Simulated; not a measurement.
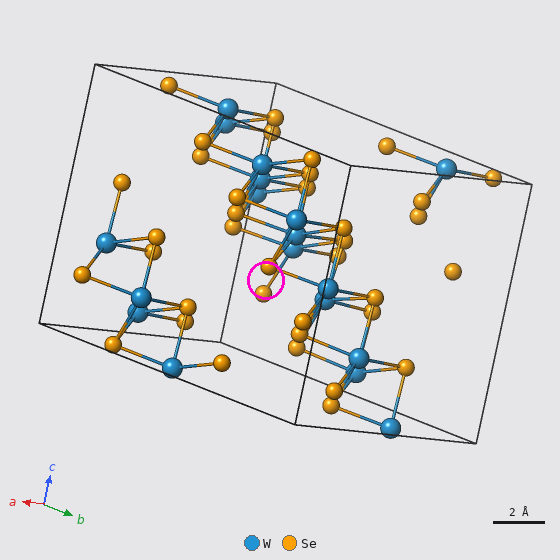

Ball-and-stick representation of a periodic structure, projected from a general direction. The edges of the supercell are marked. The host is WSe2, in a cell of 48 sites, and the cell carries a charge of +1. A ring marks the defect's site.

> What defect is present?

A selenium vacancy. Around the empty site lie three W at about 2.5 Å.

It goes back to a structure listed in the Materials Project, repeated into a supercell with a point defect put in. Earlier steps of the study, as a rule a relaxation of our own, may have changed the cell and positions, so they can lie some per cent off the listed ones. It was set up as input for a calculation with the program.

Time and hardware: the PBE+D3(BJ) relaxation behind this was stopped at its time limit after 18 min of wall time on 4 threads of Arm Neoverse V1. Shared machine; development build.
